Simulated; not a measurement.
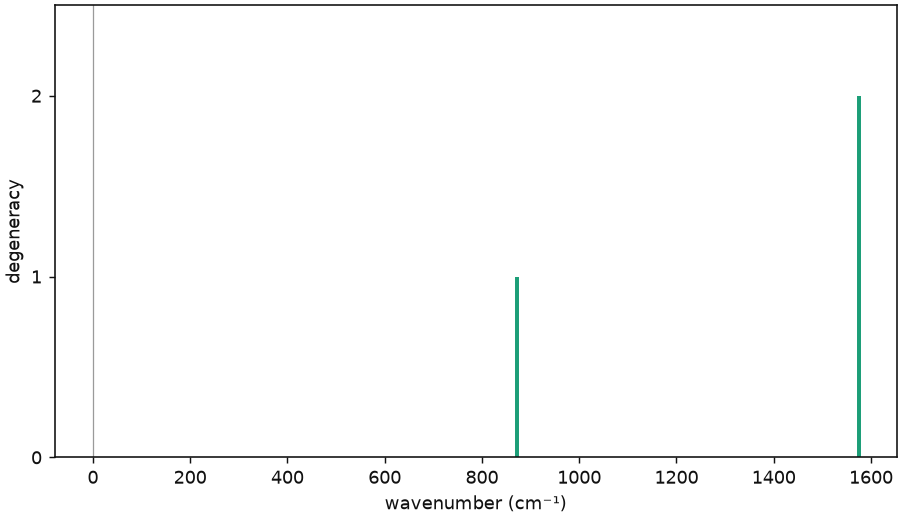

The figure shows the zone-centre optical phonon frequencies (the three acoustic modes are left out).

Calculation: harmonic phonon frequencies at the zone centre with atoms at rest in the given cell, without the long-range term of polar modes, the three translations left out, imaginary frequencies are negative; plane waves with PAW datasets, Γ-centred k mesh. Level: PBEsol, no spin polarisation.

**For which of these solids was it computed?**
A. C, R-3m (No. 166), 9.7 Å³/atom
B. Ta₂C, P-3m1 (No. 164), 13.9 Å³/atom
C. Ga₂O, P-3m1 (No. 164), 15.6 Å³/atom

A, C: modes from 872.9 to 1574.3 cm⁻¹. The others give: Ta₂C, modes from 125.1 to 650.4 cm⁻¹; Ga₂O, modes from 34.4 to 451.2 cm⁻¹.

For C, limits of the calculation: a crossing between the sampled k points may be missed; response not fully shown to be converged on the k mesh.

For Ga₂O, limits of the calculation: metal sensitive to the k mesh; no spin polarisation, a magnetic state may lie lower.

For Ta₂C, limits of the calculation: metal sensitive to the k mesh.

Run times: 3 timed runs behind this (PBEsol phonon) needed 3.2 to 7.8 min of wall time each, on 1 to 2 threads of various AMD EPYC and Intel Xeon processors. The hosts were shared with other jobs. The program was a development build.
